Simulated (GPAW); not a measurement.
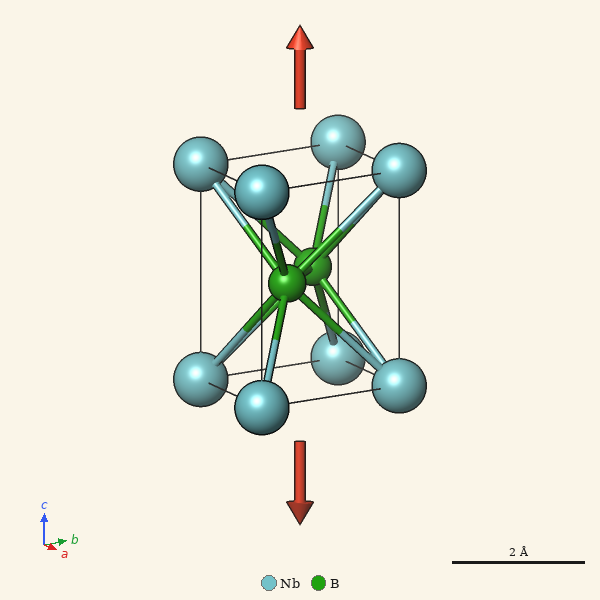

NbB₂, AlB₂ type, space group P6/mmm (No. 191). The run's cell of 3 atoms is drawn unstrained, with atoms on its boundary repeated; the arrows mark the Cartesian direction z (along c), along which it is stretched or compressed while the other dimensions are held. The atoms keep their fractional positions. The cell is a structure as deposited in the Crystallography Open Database.

Alike in all runs: GPAW 26.7.0; functional PBEsol; potentials PAW data sets generated in the run's folder for this functional; cutoff 800 eV; k mesh 8 × 8 × 7 on the run's cell of 3 atoms; occupations fermi-dirac, width 0.05 eV; no spin polarisation; no spin-orbit coupling. Stress is positive in compression, averaged over the directions named.

| strain (%) | ΔE (meV/atom) | stress along z (GPa) | stress across, x/y (GPa) |
| --- | --- | --- | --- |
| −4 | 20.7 | 19.14 | 8.66 |
| −2 | 5.0 | 8.82 | 3.64 |
| −1 | ? | ? | ? |
| 0 | 0.0 | -0.53 | -0.75 |
| +1 | 1.3 | -4.83 | -2.74 |
| +2 | 4.9 | -8.76 | -4.66 |
| +4 | 18.4 | -15.51 | -8.34 |

Question: How stiff is the crystal along the strain, and what belongs in the row left out?

Answer: The slope at zero strain is -435 GPa per unit strain, so the clamped-ion stiffness of this cell along z (C33 in these Cartesian axes) is about 430 GPa. The fit puts the stress at −1 % at 3.92 GPa. The run gave 4.07 GPa along, 1.34 GPa across and ΔE = 1.2 meV/atom.

Question: At which strain does the stress along the strained direction vanish?

Answer: Near −0.1 %: the cell as given is stretched along it at this level of theory (-0.5 GPa), so the energy is least there and not at zero.

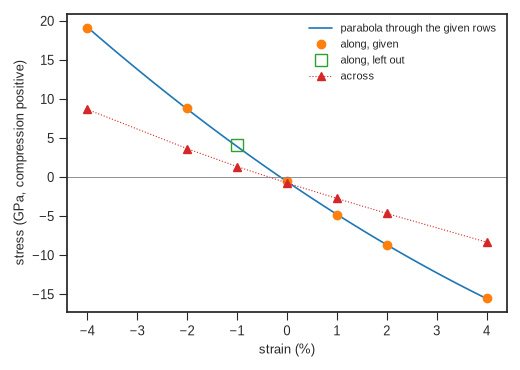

Stress against strain.

Caveat: the density grid can change from cell to cell, which puts small steps into energies and stress.

Run times: 7 timed runs behind this (PBEsol single point; inputs of 3 atoms) needed 31 to 40 s of wall time each (median 33 s), on one thread of AMD EPYC 7R43 (Zen 3). The hosts were shared with other jobs, which can slow a run.
